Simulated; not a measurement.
Read the following structure.

```cif
data_structure
_symmetry_space_group_name_H-M 'P 1'
_symmetry_Int_Tables_number 1
_cell_length_a 4.6995
_cell_length_b 4.6995
_cell_length_c 4.6995
_cell_angle_alpha 90.000
_cell_angle_beta 90.000
_cell_angle_gamma 90.000
_cell_volume 103.79
loop_
_atom_site_label
_atom_site_type_symbol
_atom_site_fract_x
_atom_site_fract_y
_atom_site_fract_z
_atom_site_occupancy
Na1 Na 0.00000 0.00000 0.00000 1
F1 F 0.00000 0.50000 0.00000 1
Na2 Na 0.00000 0.50000 0.50000 1
F2 F 0.00000 0.00000 0.50000 1
Na3 Na 0.50000 0.00000 0.50000 1
F3 F 0.50000 0.50000 0.50000 1
Na4 Na 0.50000 0.50000 0.00000 1
F4 F 0.50000 0.00000 0.00000 1
```

> What crystal do these data define?

Its composition is NaF. The atoms follow space group Fm-3m (No. 225); the Bravais lattice is face-centred cubic. The structure is of the kind named rock salt (NaCl type). In the cell are 4 Na, 4 F, which makes 4 formula units. About every Na there are six F in an octahedral arrangement at 2.35 Å. The F atoms are each bonded to six Na in an octahedral arrangement at 2.35 Å. The bonds build a three-dimensional framework.

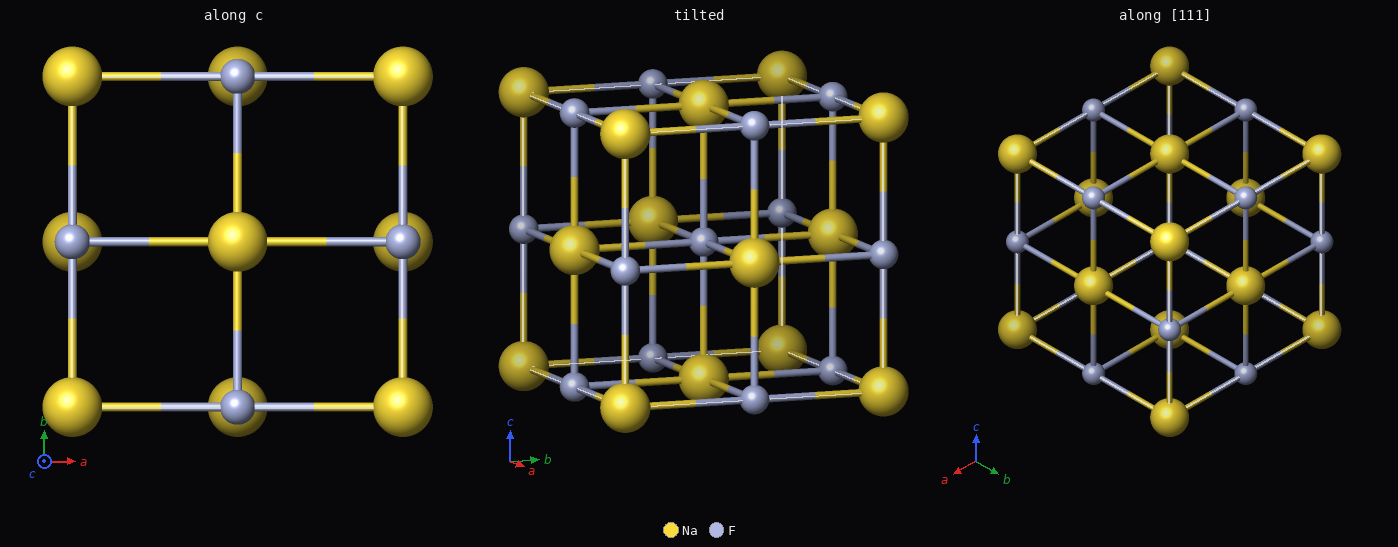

An orthographic ball-and-stick view of the structure, along the c axis, slightly off an axis and along [111]. The edges of the conventional unit cell are marked.

Starting structure: a measured structure from the Crystallography Open Database. Earlier steps of the study may have refined or changed the cell and positions. It was the input of a calculation with the program.

Timing: the PBE single point behind this (4 atoms in its input) took 0.84 s of wall time on 4 threads of Arm Neoverse V2, with a peak memory of 0.35 GiB. Command: `dft run input.yaml --threads 4 --pin off --max-ram 9216MiB --backend cpu --events-out ev --progress --plain --runs-dir out`. The host was shared with other jobs. The program was a development build.
